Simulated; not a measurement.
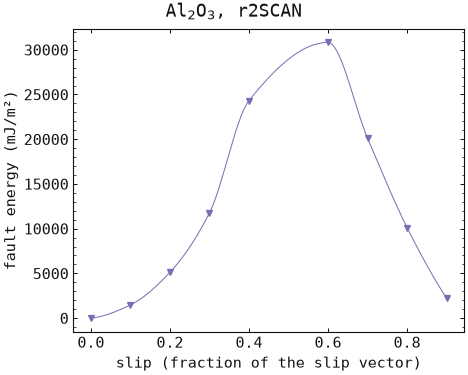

The plot gives the computed fault energy against slip for Al₂O₃, space group C2/c (No. 15).

Starting cell:
```
CELL_PARAMETERS angstrom
-4.37057 2.85256 -0.02610
-4.37057 -2.85256 -0.02610
-4.26016 0.00000 9.24714
ATOMIC_POSITIONS crystal
Al 0.92568 0.74399 0.03984
Al 0.92568 0.74399 0.53984
Al 0.07432 0.25601 0.96016
Al 0.07432 0.25601 0.46016
Al 0.74399 0.92568 0.78984
Al 0.74399 0.92568 0.28984
Al 0.25601 0.07432 0.21016
Al 0.25601 0.07432 0.71016
O 0.82343 0.60470 0.92463
O 0.82343 0.60470 0.42463
O 0.95866 0.04134 0.87500
O 0.95866 0.04134 0.37500
O 0.39530 0.17657 0.82537
O 0.39530 0.17657 0.32537
O 0.17657 0.39530 0.07537
O 0.17657 0.39530 0.57537
O 0.04134 0.95866 0.12500
O 0.04134 0.95866 0.62500
O 0.60470 0.82343 0.17463
O 0.60470 0.82343 0.67463
```

How it was computed, with an electronic-structure code: rigid slide of a crystal across a plane by tilting cell vector c, one fault a cell, unrelaxed, by plane-wave density functional theory with PAW datasets, free energies less that of the undisturbed cell; scalar-relativistic. Level: r2SCAN, no spin polarisation.

| setting | value |
| --- | --- |
| wave cutoff | 500 eV |
| k mesh | 5×5×3 |
| occupations | Gaussian |
| smearing width | 0.05 eV |
| k shift | (0, 0, 0) (mesh steps) |
| start | relaxed |
| height of the cut | 0 (fraction of cell vector c) |
| slip vector | (0, 1) (multiples of cell vectors a and b) |

From this curve and the settings, what does the calculation give for the shear traction and gap on the k mesh at the same points?

The shear traction goes from 0 GPa at slip 0.0 to −94 GPa at 0.9, not monotonically, with a high of 287 GPa at 0.4 and a low of −222 GPa at 0.6. The gap on the k mesh stays open and runs from 5.438 eV at slip 0.0 to 5.147 eV at 0.9, with its least value, 3.239 eV, at 0.2.

```tsv
slip (fraction of the slip vector)	shear traction (GPa)	gap on the k mesh (eV)
0.0	0	5.438
0.1	52	4.190
0.2	89	3.239
0.3	180	3.484
0.4	287	4.054
0.6	-222	3.761
0.7	-181	3.460
0.8	-195	4.193
0.9	-94	5.147
```

Keep in mind: atoms far too close at some points of the scan; odd k mesh can miss points on the zone edge.

Run times: 9 of the runs behind this (r2SCAN single point; inputs of 20 atoms) took 11 to 36 s of wall time each (median 15 s), on 2 threads of AMD EPYC 9R45 (Zen 5). Launch command: `dft run input.yaml --threads 2 --pin off --max-ram 5120MiB --backend cpu --events-out ev --progress --plain --runs-dir out`. The hosts were shared with other jobs. The program was a development build.
